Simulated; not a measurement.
Run report: Sn16BO32 (charge +1), single-point calculation (part 2 of 4)

Sn16BO32 (defect cell, 49 atoms in the cell, total charge +1); DFT PBE, scalar-relativistic, plane waves, PAW, spin-polarised; cutoff 420 eV, 1×2×2 k-mesh, Gaussian smearing of 0.05 eV, collinear spins. The structure derives from a Materials Project entry.

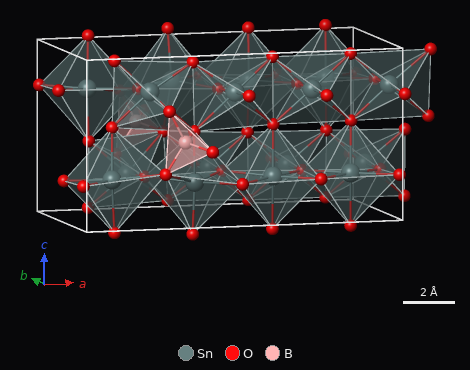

Figure 1. The structure as given in the input (polyhedral view of the cell of the calculation, seen slightly off an axis; polyhedra are completed across the faces of the cell). An atom can appear more than once, as a periodic image.

### Output, continued
```
SCF iter   1: F=—  HF=-114719.790720 eV  |F-HF|=—  |Δ(HF+E_count)|=         —  Δρ=4.38e-2 (↑4.30e-2 ↓4.38e-2)  dr2=3.50e1  dr2_m=1.20e-1  M=0.151 μB ∫|m|=0.234 μB  β_m=0.30  ethr=3.10e-3  ⟨swp⟩=5.0  Hψ=7681  notcnv=0  defer=130
preconditioner: auto → Kerker (q_TF=auto, 2.565 Å⁻¹)  [metal: Δε(μ)=0.015 eV  Ē_g=19.848 eV  σ=0.050 eV  W_gap=0.17  n_scr=166 (ndim 8)  ℏωp=30.8 eV  f_vac=0.002  D(μ)=14.46/eV (n_scr^D=84)]
spin=Collinear: Kerker preconditioning applied to the charge; magnetization (m = ρ↑ − ρ↓) channel mixes plain (no charge-response kernel on spin).
SCF iter   2: F=—  HF=-114714.313001 eV  |F-HF|=—  |Δ(HF+E_count)|=    5.48e0  Δρ=2.97e-2 (↑2.92e-2 ↓2.97e-2)  dr2=1.59e1  dr2_m=6.60e-2  M=0.106 μB ∫|m|=0.175 μB  β_m=0.30  ethr=3.10e-3  ⟨swp⟩=2.8  Hψ=3038  notcnv=0  defer=362
SCF iter   3: F=—  HF=-114710.511312 eV  |F-HF|=—  |Δ(HF+E_count)|=    3.80e0  Δρ=1.27e-2 (↑1.27e-2 ↓1.24e-2)  dr2=2.70e0  dr2_m=3.68e-2  M=0.073 μB ∫|m|=0.130 μB  β_m=0.30  ethr=3.10e-3  ⟨swp⟩=2.0  Hψ=2698  notcnv=0  defer=362
SCF iter   4: F=—  HF=-114710.133426 eV  |F-HF|=—  |Δ(HF+E_count)|=   3.78e-1  Δρ=3.88e-3 (↑3.88e-3 ↓3.63e-3)  dr2=7.10e-1  dr2_m=2.04e-2  M=0.059 μB ∫|m|=0.103 μB  β_m=0.30  ethr=6.46e-4  ⟨swp⟩=3.5  Hψ=4102  notcnv=0  defer=358
SCF iter   5: F=—  HF=-114710.158362 eV  |F-HF|=—  |Δ(HF+E_count)|=   2.49e-2  Δρ=3.29e-3 (↑3.29e-3 ↓3.19e-3)  dr2=5.38e-1  dr2_m=1.15e-2  M=0.044 μB ∫|m|=0.081 μB  β_m=0.30  ethr=1.70e-4  ⟨swp⟩=1.0  Hψ=1714  notcnv=0  defer=358
SCF iter   6: F=—  HF=-114710.171651 eV  |F-HF|=—  |Δ(HF+E_count)|=   1.33e-2  Δρ=1.86e-3 (↑1.51e-3 ↓1.86e-3)  dr2=1.80e-1  dr2_m=6.55e-3  M=0.032 μB ∫|m|=0.062 μB  β_m=0.30  ethr=1.29e-4  ⟨swp⟩=2.1  Hψ=2504  notcnv=0  defer=358
SCF iter   7: F=—  HF=-114710.156211 eV  |F-HF|=—  |Δ(HF+E_count)|=   1.54e-2  Δρ=1.36e-3 (↑1.35e-3 ↓1.36e-3)  dr2=1.21e-1  dr2_m=3.71e-3  M=0.025 μB ∫|m|=0.049 μB  β_m=0.30  ethr=4.30e-5  ⟨swp⟩=1.0  Hψ=2052  notcnv=0  defer=358
Mixer restart at iter 7: flushing history
spin-set hold released at iteration 7 (site moments contracting): the magnetisation degrees of freedom join the quasi-Newton model from the next iteration; the mixer history was flushed
SCF iter   8: F=—  HF=-114710.160971 eV  |F-HF|=—  |Δ(HF+E_count)|=   4.76e-3  Δρ=1.05e-3 (↑1.05e-3 ↓1.05e-3)  dr2=1.06e-1  dr2_m=2.11e-3  M=0.020 μB ∫|m|=0.039 μB  β_m=0.65  ethr=2.89e-5  ⟨swp⟩=1.0  Hψ=1714  notcnv=0  defer=358
SCF iter   9: F=—  HF=-114710.164193 eV  |F-HF|=—  |Δ(HF+E_count)|=   3.22e-3  Δρ=3.01e-4 (↑2.79e-4 ↓3.01e-4)  dr2=5.17e-2  dr2_m=1.91e-5  M=0.000 μB ∫|m|=0.004 μB  β_m=0.82  ethr=2.54e-5  ⟨swp⟩=1.8  Hψ=1724  notcnv=0  defer=358
SCF iter  10: F=—  HF=-114710.157419 eV  |F-HF|=—  |Δ(HF+E_count)|=   6.77e-3  Δρ=3.54e-4 (↑3.54e-4 ↓3.11e-4)  dr2=1.44e-2  dr2_m=9.51e-5  M=-0.005 μB ∫|m|=0.011 μB  β_m=0.87  ethr=1.24e-5  ⟨swp⟩=1.8  Hψ=2149  notcnv=0  defer=358
SCF iter  11: F=—  HF=-114710.155618 eV  |F-HF|=—  |Δ(HF+E_count)|=   1.80e-3  Δρ=2.74e-4 (↑2.45e-4 ↓2.74e-4)  dr2=2.85e-3  dr2_m=1.46e-5  M=-0.003 μB ∫|m|=0.007 μB  β_m=0.83  ethr=3.45e-6  ⟨swp⟩=1.8  Hψ=2448  notcnv=0  defer=358
SCF iter  12: F=—  HF=-114710.155378 eV  |F-HF|=—  |Δ(HF+E_count)|=   2.40e-4  Δρ=8.42e-5 (↑8.42e-5 ↓8.01e-5)  dr2=3.69e-4  dr2_m=9.74e-7  M=-0.001 μB ∫|m|=0.003 μB  β_m=0.91  ethr=6.82e-7  ⟨swp⟩=2.0  Hψ=2522  notcnv=0  defer=358
SCF iter  13: F=—  HF=-114710.155475 eV  |F-HF|=—  |Δ(HF+E_count)|=   9.74e-5  Δρ=4.67e-5 (↑4.67e-5 ↓4.39e-5)  dr2=6.31e-5  dr2_m=3.96e-7  M=-0.000 μB ∫|m|=0.001 μB  β_m=0.87  ethr=8.82e-8  ⟨swp⟩=2.0  Hψ=2573  notcnv=0  defer=358
SCF iter  14: F=—  HF=-114710.154060 eV  |F-HF|=—  |Δ(HF+E_count)|=   1.42e-3  Δρ=2.88e-5 (↑2.76e-5 ↓2.88e-5)  dr2=2.71e-5  dr2_m=1.11e-7  M=-0.000 μB ∫|m|=0.000 μB  β_m=0.82  ethr=1.51e-8  ⟨swp⟩=2.0  Hψ=3570  notcnv=0  defer=358
SCF iter  15: F=—  HF=-114710.154060 eV  |F-HF|=—  |Δ(HF+E_count)|=   1.24e-7  Δρ=8.93e-6 (↑8.93e-6 ↓8.50e-6)  dr2=6.63e-6  dr2_m=5.21e-9  M=0.000 μB ∫|m|=0.000 μB  β_m=0.90  ethr=6.48e-9  ⟨swp⟩=2.0  Hψ=2508  notcnv=0  defer=358
SCF iter  16: F=—  HF=-114710.154060 eV  |F-HF|=—  |Δ(HF+E_count)|=   2.31e-7  Δρ=5.21e-6 (↑5.21e-6 ↓4.96e-6)  dr2=1.45e-6  dr2_m=4.82e-9  M=0.000 μB ∫|m|=0.000 μB  β_m=0.95  ethr=1.59e-9  ⟨swp⟩=2.0  Hψ=2490  notcnv=0  defer=358
SCF iter  17: F=—  HF=-114710.154060 eV  |F-HF|=—  |Δ(HF+E_count)|=   6.75e-8  Δρ=4.37e-6 (↑4.10e-6 ↓4.37e-6)  dr2=5.00e-7  dr2_m=1.73e-9  M=0.000 μB ∫|m|=0.000 μB  β_m=0.91  ethr=3.47e-10  ⟨swp⟩=2.0  Hψ=2696  notcnv=0  defer=358
SCF iter  18: F=—  HF=-114710.154060 eV  |F-HF|=—  |Δ(HF+E_count)|=   8.73e-9  Δρ=2.13e-6 (↑2.13e-6 ↓2.09e-6)  dr2=1.17e-7  dr2_m=5.23e-10  M=0.000 μB ∫|m|=0.000 μB  β_m=0.84  ethr=1.20e-10  ⟨swp⟩=2.0  Hψ=2728  notcnv=0  defer=358
SCF iter  19: F=-114710.154060 eV  HF=-114710.154060 eV  |F-HF|=2.74e-9  |Δ(HF+E_count)|=  5.24e-10  Δρ=4.73e-7 (↑4.50e-7 ↓4.73e-7)  dr2=6.92e-9  dr2_m=2.09e-11  M=0.000 μB ∫|m|=0.000 μB  ethr=2.39e-11  ⟨swp⟩=13.5  Hψ=11054  notcnv=0
SCF 1 converged in 19 iterations: F = -114710.154060 eV  dr2 = 6.92e-9
  greatest PAW one-centre occupation: 0.996 electrons in one spin orbital (limit 2), on the Sn atom at site 7 (counted from 0), in its partial waves of l = 2
WARN: the starting moments were not kept: the SCF closed with an absolute magnetisation of 6.8e-6 μB, where they sum to 1 μB in size (5 sites). That is at most 0.1 of that sum. Measured as dr2_m measures the in/out step, that magnetisation stands 2.2e-12 eV from none, at or under the dr2_threshold of 1.0e-7 eV: it is no larger than a step whose dr2_m would equal this threshold. The system may hold no moment; this SCF shows only that its start led to no more than that. To try another start: raise the starting moments (crystal.atoms[].spin, magnetization.per_species, magnetization.initial_magnetization, or on a non-collinear deck that types none of these the spinor_matrix: blocks that start its atoms; where the total moment is fixed, keep their sum and leave initial_magnetization as it is; typed ones take the place of any that the run laid by itself, positive ones on a crystal's lanthanoids without a Hubbard term where scf.initial_density.shell_occupations: [] is typed) or, if the notice of its spin-set hold's release reads "site moments contracting" or "site moments show no strong build", lengthen the hold (scf.mixing.spin_hold: { on: { confirm: 4 } }). Each may lead to a state that holds a moment. A second SCF, from the converged charge density, with the starting moments and any scf.initial_density.shell_occupations laid on it anew, would have followed, and was not run: the deck does not ask for one (magnetization.retry_lost_moments is false, the default). To let it run, set magnetization.retry_lost_moments: true and run the deck again, where that key's refused combinations let it; where memory then withholds it, that run's warning says so.
SCF converged after 19 iterations
Magnetization: 0.0000 μB (209.0000 up, 209.0000 down)
Absolute magnetization: 0.0000 μB (∫|ρ↑−ρ↓|, with the PAW one-centre terms)
Spin contamination: 0.0000 ħ² per cell (⟨S²⟩ above its minimum at these occupations)
Per-site moments (μB) at R_I (Å): [(3.992008142112834e-9, 0.8478399348214452), (5.621505902822851e-9, 0.8379093111842159), (6.68107774021656e-9, 0.851145006948982), (6.6221089425723975e-9, 0.8552486675905463), (3.976798099436575e-9, 0.8478150517001672), (5.001245514848409e-9, 0.8380664513321784), (7.4335049840280655e-9, 0.8511509026395853), (6.483769342076372e-9, 0.8552123681053146), (5.8891780287858e-9, 0.8512023163443799), (3.941195362211212e-9, 0.8479780404112329), (5.978234956432687e-9, 0.8379435954847358), (6.9299693116226e-9, 0.8552500824830241), (5.4319146868203216e-9, 0.8379739030009783), (6.803251614565873e-9, 0.8552636331686383), (6.824111024976136e-9, 0.8512137582923894), (4.047366448153103e-9, 0.8479091619891737), (-2.2311362719347422e-8, 0.8379093111842159), (1.213922393623969e-7, 0.6194454816682422), (-1.0354807976101548e-7, 0.854045527574549), (3.431057542468162e-10, 0.8552123681053146), (5.4689660252187516e-8, 0.8447435638756559), (-6.684379124390119e-8, 0.8479780404112329), (3.60268658999167e-8, 0.8512137582923894), (1.371862468287008e-7, 0.8530397800790629), (1.367807100106447e-7, 0.852868306118221), (4.982023667393429e-8, 0.8446849283748927), (3.322181140925255e-8, 0.851145006948982), (-6.809156547088583e-8, 0.8478150517001672), (1.236083285011808e-7, 0.6192673545916271), (4.649339386785949e-9, 0.8552636331686383), (-1.006191212267564e-7, 0.8542335829507777), (-2.1646436270190766e-8, 0.8379435954847358), (-1.0141544811387704e-7, 0.8541972514309913), (-2.0058144562194315e-8, 0.8379739030009783), (1.2125539272490657e-7, 0.6193220518055547), (4.152329331363764e-9, 0.8552500824830241), (3.88538143757345e-8, 0.8512023163443799), (1.3644935538995094e-7, 0.8530726880462496), (5.516148365544903e-8, 0.8446875849113896), (-6.611563579799082e-8, 0.8479091619891737), (-2.315020054532071e-8, 0.8380664513321784), (1.2162881823714928e-7, 0.6192849182161879), (-1.0340861378321643e-7, 0.8540652481383808), (5.820338387718752e-10, 0.8552486675905463), (1.375312231241051e-7, 0.8528583108963227), (4.8731101255243926e-8, 0.844571737291856), (2.9478593380278302e-8, 0.8511509026395853), (-6.80196266164276e-8, 0.8478399348214452), (4.5023171095692455e-7, 0.6192673545916271)]
Free energy (F): -114710.154060 eV
Harris-Foulkes:  -114710.154060 eV  (|F-HF|=2.74e-9)
Internal energy: -114710.139677 eV  (E = F + TS)
E sigma→0 (E₀):  -114710.146868 eV
Entropy (-TS):   -0.014383 eV (-0.294 meV/atom)
Fermi energy:    11.430174 eV
--- Per-component energies (eV) ---
  E_band       = -1178.173428
  E_kinetic    = 8677.641308
  E_local      = -23739.702236  (includes V_loc(G=0)·N_el)
  E_nonlocal   = 1075.878713
  E_hartree    = 12214.986471
  E_xc         = -8462.249124
  E_vxc        = -4535.215298  (∫ρ·V_xc dr)
  E_paw        = -71485.615869  (= ΣΔE_a)
  E_vpaw       = -7086.828539  (= ΣTr[D̂ρ^β])
  E_aug_tail   = 0.078543  (compensation charges beyond the density's cutoff)
  E_ewald      = -32991.157482
  E_smearing   = -0.014383  (= −TS)
  E_closure    = 0.000000  (closes the sum)
  E_deformation_potential = 17.091467  (in the stress; not in F)
  Σ components = -114710.154060   (vs F -114710.154060, Δ=0.00e0)
--- Forces (eV/Å), atoms counted from 1 ---
  atom   1  Sn    -0.16952116     0.01167729     0.01547679
  atom   2  Sn    -0.03411352    -0.05859403    -0.05329026
  atom   3  Sn     0.15057262     0.01135901    -0.00883705
  atom   4  Sn     0.08119495    -0.01625838    -0.00807737
  atom   5  Sn    -0.16729077    -0.01162625    -0.01351649
  atom   6  Sn    -0.03866894     0.05504295     0.05041384
  atom   7  Sn     0.14894690    -0.01086398     0.00990610
  atom   8  Sn     0.08188748     0.01524880     0.00768560
  atom   9  Sn    -0.15003353     0.01226750     0.00728081
  atom  10  Sn     0.17528079    -0.01441994     0.01051142
  atom  11  Sn     0.03495365     0.05648493    -0.06070231
  atom  12  Sn    -0.07295505     0.00883001    -0.01498363
  atom  13  Sn     0.03869991    -0.05459248     0.05263312
  atom  14  Sn    -0.07382207    -0.00863755     0.01624840
  atom  15  Sn    -0.15420556    -0.01174337    -0.00792653
  atom  16  Sn     0.17287243     0.01809326    -0.00957068
  atom  17  O      0.06823578     0.01938445    -0.00916499
  atom  18  O      0.06156628    -0.07299140    -0.09571264
  atom  19  O     -0.17891512     0.00046414    -0.04503280
  atom  20  O      0.07139361    -0.00723262    -0.05340903
  atom  21  O     -0.04831468    -0.12336192    -0.02067786
  atom  22  O     -0.09826818    -0.05064884    -0.00668678
  atom  23  O      0.21058648    -0.07166479    -0.00222925
  atom  24  O     -0.07287400    -0.00308033     0.00086123
  atom  25  O      0.07493783    -0.00499199    -0.00452869
  atom  26  O      0.04638265     0.02333814    -0.12562952
  atom  27  O     -0.20921198     0.00122149    -0.07061285
  atom  28  O      0.09346825     0.00620259    -0.04780190
  atom  29  O     -0.06164868     0.10000450    -0.07536945
  atom  30  O     -0.07336130     0.05901092    -0.00633332
  atom  31  O      0.17768713     0.04807709    -0.00119790
  atom  32  O     -0.06921120     0.00964241     0.02013522
  atom  33  O      0.17963222    -0.05044963     0.00086232
  atom  34  O     -0.06990979    -0.01081278    -0.02088430
  atom  35  O     -0.06406017    -0.09776425     0.07387605
  atom  36  O     -0.07608421    -0.05781062     0.00602598
  atom  37  O      0.21062335     0.07418741     0.00240842
  atom  38  O     -0.07657175     0.00020892    -0.00035275
  atom  39  O     -0.04603669     0.12464757     0.02465089
  atom  40  O     -0.09757507     0.04909473     0.00672977
  atom  41  O      0.07016259    -0.02017524     0.01107775
  atom  42  O      0.05765474     0.07443286     0.09773091
  atom  43  O     -0.18059261    -0.00084811     0.04429603
  atom  44  O      0.06993849     0.00807541     0.05232238
  atom  45  O      0.07286853     0.00454542     0.00214876
  atom  46  O      0.04554473    -0.01904600     0.12700058
  atom  47  O     -0.20870078    -0.00281415     0.07074961
  atom  48  O      0.09534455    -0.00612957     0.04857157
  atom  49  B      0.00151018    -0.00498315     0.00292482
  max |Σ_I F_I| component: 6.88e-7 eV/Å
--- Band table (eV; the first three rows and the last of 8) ---
```

The run behind this (49 atoms in its input) needed 2.4 min of wall time on 4 threads of Arm Neoverse V2, with a peak memory of 3.2 GiB. The command was `dft run input.yaml --threads 4 --pin off --max-ram 10240MiB --backend cpu --events-out ev --progress --plain --runs-dir out`. The host was shared with other jobs. The program was a development build.
